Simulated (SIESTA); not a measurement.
## ZnSe: 7 runs along one coordinate

System: ZnSe (F-43m, 2 atoms in the cell).
Method: Kohn-Sham DFT of a periodic cell, PBE, PseudoDojo 0.4 standard NC, numerical atomic orbitals, no spin polarisation (SIESTA 5.4.2).

The 7 runs differ only in the geometry, by an even scaling of the cell at fixed fractional positions. The structure derives from an entry of the Crystallography Open Database.

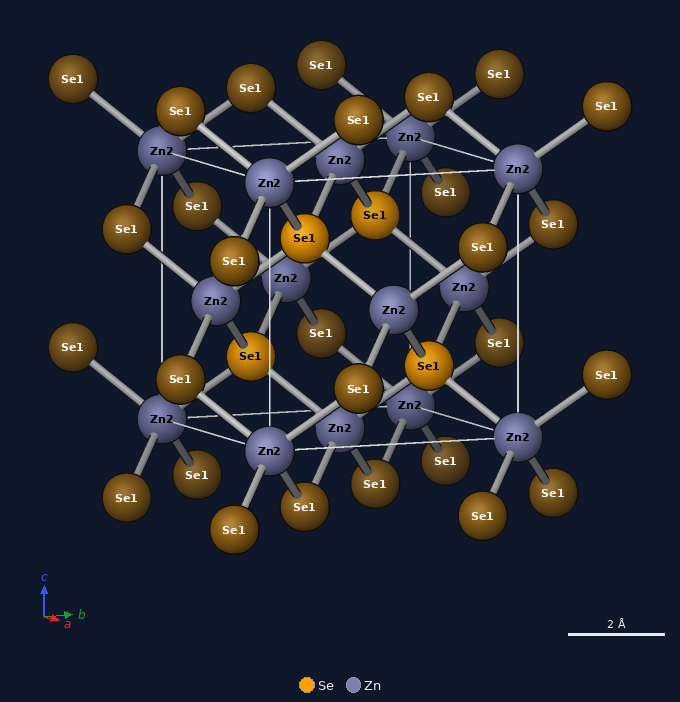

Figure 1. The structure of run 4 (ball-and-stick view of the cell 4 times as large as that of the calculation, set on its symmetry axes, seen slightly off an axis; neighbours outside the cell are drawn fainter; atoms are numbered from 1 in the order of the input).

**Input of run 4**
```
SystemName                      Stilleite
SystemLabel                     ZnSe
NumberOfSpecies                 2
NumberOfAtoms                   2
%block ChemicalSpeciesLabel
  1  34 Se
  2  30 Zn
%endblock ChemicalSpeciesLabel

LatticeConstant                 1.0 Ang
%block LatticeVectors
     0.0000000000     2.8338000000     2.8338000000
     2.8338000000     0.0000000000     2.8338000000
     2.8338000000     2.8338000000     0.0000000000
%endblock LatticeVectors
AtomicCoordinatesFormat         Ang
%block AtomicCoordinatesAndAtomicSpecies
     4.2507000000     4.2507000000     4.2507000000  1
     0.0000000000     0.0000000000     0.0000000000  2
%endblock AtomicCoordinatesAndAtomicSpecies

%block kgrid.MonkhorstPack
    8   0   0  0.0
    0   8   0  0.0
    0   0   8  0.0
%endblock kgrid.MonkhorstPack
XC.Functional                   GGA
XC.Authors                      PBE
PAO.BasisSize                   DZP
PAO.EnergyShift                 0.002 Ry
Mesh.Cutoff                     800 Ry
OccupationFunction              FD
ElectronicTemperature           0.05 eV
MaxSCFIterations                120
SCF.MustConverge                false
SCF.Mixer.Method                Pulay
SCF.Mixer.Weight                0.25
SCF.Mixer.History               8
SCF.DM.Tolerance                5.0e-05
SCF.H.Tolerance                 1.0e-03 eV
WriteForces                     true
Charge.Mulliken                 end
```

Command:
```bash
siesta < ZnSe.fdf > ZnSe.out 2>&1
```

Lattice vectors (Å) and fractional positions of run 4:
```
   0.000000    2.833800    2.833800
   2.833800    0.000000    2.833800
   2.833800    2.833800    0.000000
Se  0.750000  0.750000  0.750000
Zn  0.000000  0.000000  0.000000
```

Run 6 differs from it as follows:
```diff
-     0.0000000000     2.8338000000     2.8338000000
-     2.8338000000     0.0000000000     2.8338000000
-     2.8338000000     2.8338000000     0.0000000000
+     0.0000000000     2.8710911185     2.8710911185
+     2.8710911185     0.0000000000     2.8710911185
+     2.8710911185     2.8710911185     0.0000000000
-     4.2507000000     4.2507000000     4.2507000000  1
+     4.3066366777     4.3066366777     4.3066366777  1
```

**Results, with one run withheld**

| run | volume per atom (Å³) | free energy per atom, from the lowest run given (meV) | pressure (GPa) | gap on the mesh (eV) |
| --- | --- | --- | --- | --- |
| 1 | 21.391 | 69.17 | 9.71 | 2.25 |
| 2 | 21.846 | 44.63 | 7.58 | 2.12 |
| 3 | 22.301 | 25.90 | 5.62 | 1.99 |
| 4 | 22.757 | 12.75 | 3.70 | 1.87 |
| 5 | 23.212 | 4.60 | 2.12 | 1.75 |
| 6 | 23.667 | ? | ? | ? |
| 7 | 24.122 | 0.00 | −0.46 | 1.53 |

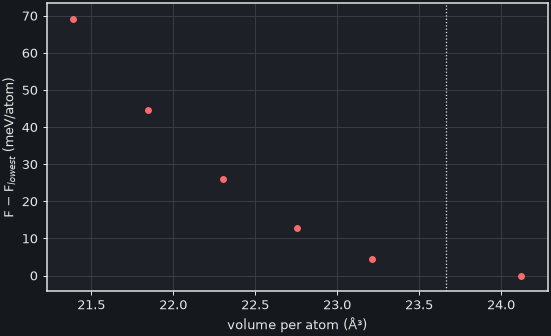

Figure 2. Free energy per atom of the runs given; the dotted line marks run 6.

Estimate the energy of run 6 from the others.

A cubic polynomial in V^(−2/3) (the Birch–Murnaghan form), fitted to the 6 runs given, misses them by at most 0.12 meV per atom. With x = V^(−2/3) − 0.12519 Å⁻², it reads F = 17.44 + 7468.7 x + 8.1281e+05 x² + 5.0977e+06 x³ (meV per atom). At run 6 it gives 0.40 meV per atom, and the run itself gives 0.45. The slope of the fit gives a pressure −dF/dV of 0.76 GPa there, and the run prints 0.80 GPa. The fit has its minimum at 23.943 Å³ per atom, where V d²F/dV² gives 63.7 GPa: the bulk modulus at this level, since symmetry fixes the shape and the positions. The gap on the mesh goes, without turning, from 2.25 eV in run 1 to 1.53 eV in run 7; run 6 has 1.64 eV. These are gaps of this functional on this mesh, which can miss the band edges; they aren't the measured gap.

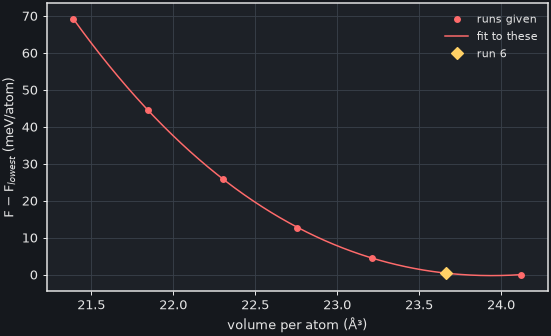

Figure 3. The fit and the withheld run.

**Some lines of the output (run 6)**
```
[...]
outcell: Cell volume (Ang**3)        :     47.3338
stepf: Fermi-Dirac step function
siesta: Etot    =     -8978.881115
siesta: FreeEng =     -8978.881143
        iscf     Eharris(eV)        E_KS(eV)     FreeEng(eV)     dDmax    Ef(eV) dHmax(eV)
siesta: E_KS(eV) =            -8987.1793
siesta: E_KS - E_eggbox =     -8987.1793
siesta: Etot    =     -8987.179267
siesta: FreeEng =     -8987.179267
siesta:         Fermi =      -3.359267
siesta: Cell volume =         47.333751 Ang**3
    Orbital volume contribution        =           1.376915 eV
```

Notes: Points of doubt noted for this run: valence orbitals made in semicore potential. With a small basis of atomic orbitals these values can differ much from converged plane-wave results.

Run times: 7 timed runs behind this (PBE single point; inputs of 2 atoms) took 22 to 26 s of wall time each (median 24 s), on one thread of Arm Neoverse V2. Launch command of the longest: `siesta ZnSe.fdf > ZnSe.out 2>&1`. The hosts were shared with other jobs, which can slow a run.
